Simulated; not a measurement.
**Two runs on B2O3**

System: B2O3 (Cmc2₁, 10 atoms in the cell).
Method of the first run: DFT LDA, scalar-relativistic, plane waves, PAW, no spin polarisation.

The structure derives from an entry of the Crystallography Open Database. Text and figures count atoms from 1; the logs count them from 0 in places.

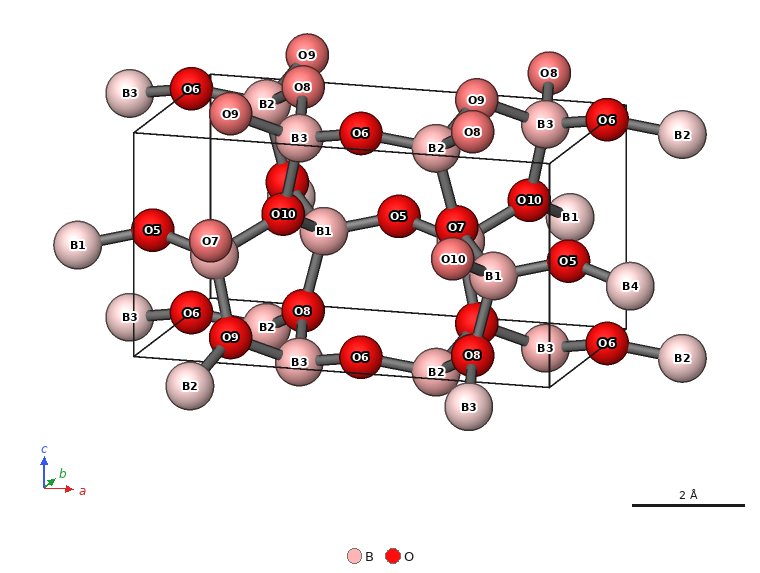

Fig. 1: The structure as given in the input (ball-and-stick view of the cell 2 times as large as that of the calculation, set on its symmetry axes, seen slightly off an axis; neighbours outside the cell are drawn fainter; atoms are numbered from 1 in the order of the input).

Input, the first run:
```yaml
crystal:
  lattice:
    - [3.9015, -2.3065, 0.0]
    - [3.9015, 2.3065, 0.0]
    - [0.0, 0.0, 4.129]
  atoms:
    - { symbol: B, position: [0.996, 0.6748, 0.5665] }
    - { symbol: B, position: [0.004, 0.3252, 0.0665] }
    - { symbol: B, position: [0.6748, 0.996, 0.0665] }
    - { symbol: B, position: [0.3252, 0.004, 0.5665] }
    - { symbol: O, position: [0.2475, 0.7525, 0.5] }
    - { symbol: O, position: [0.7525, 0.2475, 0.0] }
    - { symbol: O, position: [0.0787, 0.3391, 0.4198] }
    - { symbol: O, position: [0.9213, 0.6609, 0.9198] }
    - { symbol: O, position: [0.3391, 0.0787, 0.9198] }
    - { symbol: O, position: [0.6609, 0.9213, 0.4198] }
basis:
  ecutwfc: 420
  fft_grid_basis: typed
kpoints:
  mp_grid: { grid: [6, 6, 6] }
hamiltonian:
  xc: lda
  pseudopotentials: { kind: paw }
scf:
  occupations: { method: gaussian, width: 0.05 }
output:
  forces: true
  stress: true
  eigenvalues: true
  bader: true
  write_density: true
  volumetric_format: npy
  elf: true
```

Launched with:
```bash
dft run input.yaml --threads 2 --pin off --max-ram 4096MiB --backend cpu --events-out ev --progress --plain --runs-dir out
```

Hardware: 2 threads of Arm Neoverse N1, 98 GiB of memory available, shared host.

Output, shortened to warnings, some set-up lines, iterations and results (the first run):
```
Basis set: ecut = 420 eV, 1459 PW (Γ)
Symmetry: 4 space group operations
k-points: 52 of 216 (time reversal used)
Initial density: superposition of atomic densities (neutral atoms: chi_scale 0, normalization atom), corrected by the library's trained network
[...]
SCF iter   1: F=—  HF=-3940.530490 eV  |F-HF|=—  |Δ(HF+E_count)|=         —  Δρ=1.10e-2  dr2=6.91e-2  ethr=1.77e-3  ⟨swp⟩=6.0  Hψ=8175  notcnv=0  defer=24
SCF iter   2: F=—  HF=-3940.510940 eV  |F-HF|=—  |Δ(HF+E_count)|=   1.95e-2  Δρ=3.25e-3  dr2=4.29e-3  ethr=1.44e-4  ⟨swp⟩=2.7  Hψ=3622  notcnv=0  defer=187
SCF iter   3: F=—  HF=-3940.509859 eV  |F-HF|=—  |Δ(HF+E_count)|=   1.08e-3  Δρ=1.46e-3  dr2=1.06e-3  ethr=8.93e-6  ⟨swp⟩=1.1  Hψ=1648  notcnv=0  defer=187
SCF iter   4: F=—  HF=-3940.509534 eV  |F-HF|=—  |Δ(HF+E_count)|=   3.25e-4  Δρ=1.96e-4  dr2=2.59e-5  ethr=2.21e-6  ⟨swp⟩=2.3  Hψ=2764  notcnv=0  defer=187
SCF iter   5: F=—  HF=-3940.509537 eV  |F-HF|=—  |Δ(HF+E_count)|=   3.32e-6  Δρ=1.47e-4  dr2=1.23e-5  ethr=5.40e-8  ⟨swp⟩=2.0  Hψ=2658  notcnv=0  defer=187
SCF iter   6: F=—  HF=-3940.509534 eV  |F-HF|=—  |Δ(HF+E_count)|=   2.99e-6  Δρ=2.10e-5  dr2=1.88e-7  ethr=2.56e-8  ⟨swp⟩=2.0  Hψ=2614  notcnv=0  defer=187
SCF iter   7: F=-3940.509534 eV  HF=-3940.509534 eV  |F-HF|=1.88e-9  |Δ(HF+E_count)|=   4.15e-8  Δρ=4.65e-6  dr2=1.64e-8  ethr=2.08e-10  ⟨swp⟩=10.1  Hψ=7754  notcnv=0
SCF 1 converged in 7 iterations: F = -3940.509534 eV  dr2 = 1.64e-8
SCF converged after 7 iterations
Free energy (F): -3940.509534 eV
Harris-Foulkes:  -3940.509534 eV  (|F-HF|=1.88e-9)
Internal energy: -3940.509534 eV  (E = F + TS)
E sigma→0 (E₀):  -3940.509534 eV
Fermi energy:    9.864968 eV
--- Per-component energies (eV) ---
  E_band       = -117.500384
  E_kinetic    = 1259.400587
  E_local      = -2421.260352  (includes V_loc(G=0)·N_el)
  E_nonlocal   = 348.274278
  E_hartree    = 823.922003
  E_xc         = -561.761269
  E_vxc        = -710.372634  (∫ρ·V_xc dr)
  E_paw        = -1180.109822  (= ΣΔE_a)
  E_vpaw       = -241.404219  (= ΣTr[D̂ρ^β])
  E_aug_tail   = 0.015859  (compensation charges beyond the density's cutoff)
  E_ewald      = -2209.755685
  E_core_change = 0.764866  (= ΣΔE_core)
  E_smearing   = -0.000000  (= −TS)
  E_closure    = 0.000000  (closes the sum)
  Σ components = -3940.509534   (vs F -3940.509534, Δ=0.00e0)
--- Forces (eV/Å), atoms counted from 1 ---
  atom   1  B     -0.23559523     0.09984333     0.16857767
  atom   2  B      0.23559523    -0.09984333     0.16857767
  atom   3  B     -0.23559523    -0.09984333     0.16857767
  atom   4  B      0.23559523     0.09984333     0.16857767
  atom   5  O      0.00000000     0.14894201     0.03969698
  atom   6  O      0.00000000    -0.14894201     0.03969698
  atom   7  O     -0.04242759    -0.07406569    -0.18842338
  atom   8  O      0.04242759     0.07406569    -0.18842338
  atom   9  O     -0.04242759     0.07406569    -0.18842338
  atom  10  O      0.04242759    -0.07406569    -0.18842338
  max |Σ_I F_I| component: 1.11e-5 eV/Å
--- Stress (GPa, compression-positive) ---
       -3.990776       0.000000       0.000000
        0.000000      -6.043939       0.000000
        0.000000       0.000000      -6.325348
  P = ⅓ Tr σ = -5.4534 GPa (-54.534 kbar)
--- Bader charges: 10 sites ---
  site symbol  charge [e]  shift [e]
     0      B      2.3604     0.0004
     1      B      2.3604     0.0004
     2      B      2.3604     0.0004
     3      B      2.3604     0.0004
     4      O     -1.5856     0.0005
     5      O     -1.5856     0.0005
     6      O     -1.5676     0.0002
     7      O     -1.5676     0.0002
     8      O     -1.5676     0.0002
     9      O     -1.5676     0.0002
  estimated error of the sums over rays = 4.0e-4 e
```

The second run used a changed input.

The two runs side by side:

| quantity | the first run | the second run |
| --- | --- | --- |
| outcome | converged | converged |
| free energy per atom (eV) | −394.0510 | −394.0485 |
| gap on the mesh (eV) | 8.44 | 8.43 |
| pressure (GPa) | −5.45 | −5.84 |
| largest force (eV/Å) | 0.306 | 0.989 |
| SCF iterations | 7 | 7 |
| irreducible k-points | 52 | 112 |
| plane waves at Γ | 1459 | 1459 |
| wall time (shared host) | 85 s | 92 s |

Which change of the input explains these differences?

The change (lines with − go, lines with + come):
```diff
-    - { symbol: O, position: [0.3391, 0.0787, 0.9198] }
+    - { symbol: O, position: [0.3345836993, 0.0725137583, 0.926395397] }
-  elf: true
```

With the same functional and potentials, the second run lies 2.4 meV per atom higher. The pressure goes from −5.45 to −5.84 GPa. The largest force goes from 0.306 to 0.989 eV/Å. The number of SCF iterations is the same. The irreducible k-points go from 52 to 112.

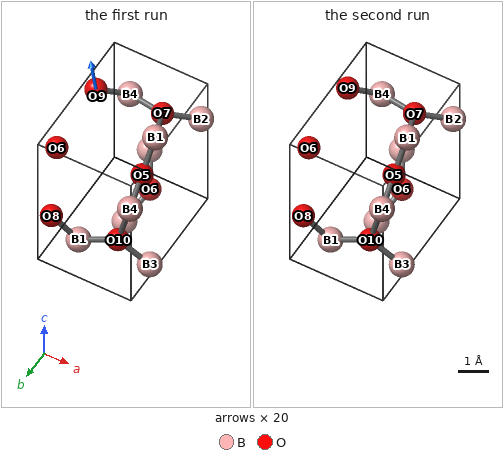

Fig. 2: The two input geometries at one scale (ball-and-stick view of the reduced cell, seen at an oblique angle). The blue arrows on the first give the shifts of the atoms relative to the cell, magnified 20 times. The largest move is that of O9, 0.050 Å. B stays in place. The cell stays as it was. Among the contacts that change: B2–O9 1.512 → 1.496 Å, B3–O9 1.507 → 1.522 Å.

Output, shortened to warnings, some set-up lines, iterations and results (the second run):
```
Basis set: ecut = 420 eV, 1459 PW (Γ)
Symmetry: 1 space group operations
k-points: 112 of 216 (time reversal used)
Initial density: superposition of atomic densities (neutral atoms: chi_scale 0, normalization atom), corrected by the library's trained network
[...]
SCF iter   1: F=—  HF=-3940.506683 eV  |F-HF|=—  |Δ(HF+E_count)|=         —  Δρ=1.11e-2  dr2=7.01e-2  ethr=1.77e-3  ⟨swp⟩=6.0  Hψ=17613  notcnv=0  defer=56
SCF iter   2: F=—  HF=-3940.486839 eV  |F-HF|=—  |Δ(HF+E_count)|=   1.98e-2  Δρ=3.26e-3  dr2=4.31e-3  ethr=1.46e-4  ⟨swp⟩=2.8  Hψ=7838  notcnv=0  defer=444
SCF iter   3: F=—  HF=-3940.485750 eV  |F-HF|=—  |Δ(HF+E_count)|=   1.09e-3  Δρ=1.47e-3  dr2=1.08e-3  ethr=8.99e-6  ⟨swp⟩=1.0  Hψ=3431  notcnv=0  defer=332
SCF iter   4: F=—  HF=-3940.485417 eV  |F-HF|=—  |Δ(HF+E_count)|=   3.33e-4  Δρ=2.08e-4  dr2=2.84e-5  ethr=2.25e-6  ⟨swp⟩=2.4  Hψ=5965  notcnv=0  defer=332
SCF iter   5: F=—  HF=-3940.485420 eV  |F-HF|=—  |Δ(HF+E_count)|=   3.04e-6  Δρ=1.49e-4  dr2=1.28e-5  ethr=5.91e-8  ⟨swp⟩=2.0  Hψ=5691  notcnv=0  defer=332
SCF iter   6: F=—  HF=-3940.485417 eV  |F-HF|=—  |Δ(HF+E_count)|=   2.99e-6  Δρ=2.02e-5  dr2=1.78e-7  ethr=2.67e-8  ⟨swp⟩=2.0  Hψ=5585  notcnv=0  defer=332
SCF iter   7: F=-3940.485418 eV  HF=-3940.485418 eV  |F-HF|=7.59e-10  |Δ(HF+E_count)|=   4.67e-8  Δρ=5.04e-6  dr2=1.76e-8  ethr=2.08e-10  ⟨swp⟩=9.7  Hψ=16134  notcnv=0
SCF 1 converged in 7 iterations: F = -3940.485418 eV  dr2 = 1.76e-8
SCF converged after 7 iterations
Free energy (F): -3940.485418 eV
Harris-Foulkes:  -3940.485418 eV  (|F-HF|=7.59e-10)
Internal energy: -3940.485418 eV  (E = F + TS)
E sigma→0 (E₀):  -3940.485418 eV
Fermi energy:    9.871743 eV
--- Per-component energies (eV) ---
  E_band       = -117.209046
  E_kinetic    = 1259.053088
  E_local      = -2417.068027  (includes V_loc(G=0)·N_el)
  E_nonlocal   = 348.203235
  E_hartree    = 822.098313
  E_xc         = -561.693582
  E_vxc        = -710.285168  (∫ρ·V_xc dr)
  E_paw        = -1180.039241  (= ΣΔE_a)
  E_vpaw       = -241.326570  (= ΣTr[D̂ρ^β])
  E_aug_tail   = 0.015842  (compensation charges beyond the density's cutoff)
  E_ewald      = -2211.819911
  E_core_change = 0.764866  (= ΣΔE_core)
  E_smearing   = -0.000000  (= −TS)
  E_closure    = -0.000000  (closes the sum)
  Σ components = -3940.485418   (vs F -3940.485418, Δ=0.00e0)
--- Forces (eV/Å), atoms counted from 1 ---
  atom   1  B     -0.21030477     0.08877638     0.15810515
  atom   2  B      0.12456613    -0.09055214     0.24992125
  atom   3  B     -0.32174189    -0.01499647     0.24247584
  atom   4  B      0.06401447     0.12654604     0.28675060
  atom   5  O     -0.02701221     0.14164158     0.00643679
  atom   6  O     -0.32300569     0.03596542     0.01289744
  atom   7  O      0.00628297    -0.05104838    -0.00106386
  atom   8  O      0.03528294     0.05569055    -0.19645704
  atom   9  O      0.59992176    -0.23185881    -0.75167655
  atom  10  O      0.05200043    -0.06015752    -0.00738179
  max |Σ_I F_I| component: 7.84e-6 eV/Å
--- Stress (GPa, compression-positive) ---
       -4.808779      -0.033958       0.160942
       -0.033958      -6.237307       0.210391
        0.160942       0.210391      -6.465324
  P = ⅓ Tr σ = -5.8371 GPa (-58.371 kbar)
--- Bader charges: 10 sites ---
  site symbol  charge [e]  shift [e]
     0      B      2.3602     0.0004
     1      B      2.3631     0.0004
     2      B      2.3579     0.0004
     3      B      2.3570     0.0004
     4      O     -1.5852     0.0005
     5      O     -1.5860     0.0005
     6      O     -1.5676     0.0002
     7      O     -1.5679     0.0002
     8      O     -1.5630     0.0002
     9      O     -1.5685     0.0002
  estimated error of the sums over rays = 4.1e-4 e
```

For the first run: The cell is under a tension of 5.5 GPa at this level, so it is not at its volume of zero pressure. For the second run: The cell is under a tension of 5.8 GPa at this level, so it is not at its volume of zero pressure.
